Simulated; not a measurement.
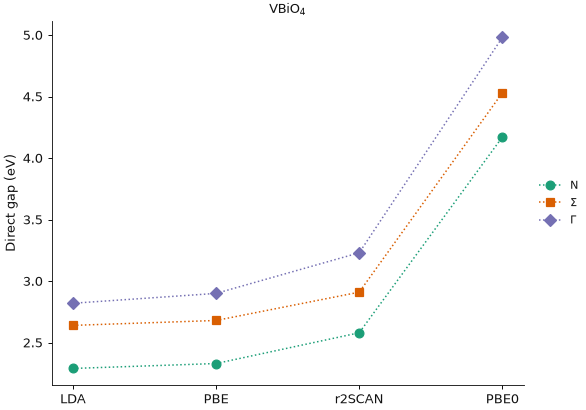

Direct gap at each named k point, by several methods on one cell of VBiO₄, space group I4_1/a, 12 atoms in the primitive cell, relaxed with r2SCAN+rVV10; a = 5.107 Å, c = 11.567 Å (tetragonal axes). All runs are without spin-orbit coupling and carry no moments. In reduced coordinates of the cell that was run, N is (0, −0.5, 0) and Σ is (−0.299, −0.299, 0). The cell is at 6 GPa in PBE. The smallest gap is indirect or lies off these points.

| method | program | N (eV) | Σ (eV) | Γ (eV) |
| --- | --- | --- | --- | --- |
| LDA | unnamed code | 2.29 | 2.64 | 2.82 |
| PBE | unnamed code | 2.33 | 2.68 | 2.90 |
| r2SCAN | unnamed code | 2.58 | 2.91 | 3.23 |
| PBE0 | unnamed code | 4.17 | 4.53 | 4.98 |

What does HSE06 give? It was run as: HSE06, built-in PAW set, 4×4×4 k mesh, 420 eV cutoff, fixed occupations.

HSE06 screens off the long-range part of PBE0's exact exchange, so it lies between PBE and PBE0, here 0.72 eV under PBE0 at N. HSE06 gives 3.45 eV at N, 3.81 eV at Σ and 4.24 eV at Γ, which is +1.12 eV from PBE at N.

Does HSE06 open these direct gaps by one amount over PBE?

The shifts are +1.12 eV at N, +1.13 eV at Σ and +1.34 eV at Γ, and at points that aren't plotted +1.24 eV (X), +1.24 eV (P), +1.60 eV (Z) and +1.20 eV (Y): over the named points that both runs hold, a spread of 0.48 eV on a mean of 1.27 eV, so one shift doesn't describe them.

How do the methods rank at N?

From low to high: LDA 2.29, PBE 2.33, r2SCAN 2.58, HSE06 3.45, PBE0 4.17 eV.

Settings. LDA: built-in PAW set, 8×8×8 k mesh, 420 eV cutoff, fixed occupations. PBE: built-in PAW set, 8×8×8 k mesh, 420 eV cutoff, Fermi-Dirac smearing of 0.02 eV. r2SCAN: built-in PAW set, 8×8×8 k mesh, 500 eV cutoff, fixed occupations. PBE0: built-in PAW set, 4×4×4 k mesh, 420 eV cutoff, fixed occupations.

These are five of the 6 methods that were run on this cell. Spin-orbit coupling is left out, which matters for Bi. LDA, r2SCAN, HSE06 and PBE0: the PAW data sets were made with another functional. HSE06 and PBE0: the k mesh is coarse, so the values aren't converged, least of all with exact exchange. Over all k points computed the smallest gap is 2.08 eV in LDA, 2.14 eV in PBE, 2.37 eV in r2SCAN, 3.24 eV in HSE06 and 3.95 eV in PBE0. In reduced coordinates of the cell that was run, X is (0, 0, −0.5), P is (0.25, −0.25, −0.5), Z is (0.5, −0.5, 0) and Y is (−0.097, −0.097, −0.403).

Wall time of the runs with 12 atoms in the input: r2SCAN single point, 13 s on one NVIDIA H100 GPU, with 2 threads; PBE band structure, 25 s on one NVIDIA H100 GPU, with 2 threads; LDA single point, 34 s on 4 threads; HSE06 single point, 2 min on one NVIDIA H100 GPU, with 2 threads; PBE0 single point, 3.4 min on one NVIDIA H100 GPU, with 2 threads. They ran on 2 to 4 threads of AMD EPYC 7R13 (Zen 3) or AMD EPYC 7R43 (Zen 3), plus one NVIDIA H100 GPU for 4 of the runs. Each time covers all that its run computed. The hosts were shared, so the times are rough. The program was a development build.
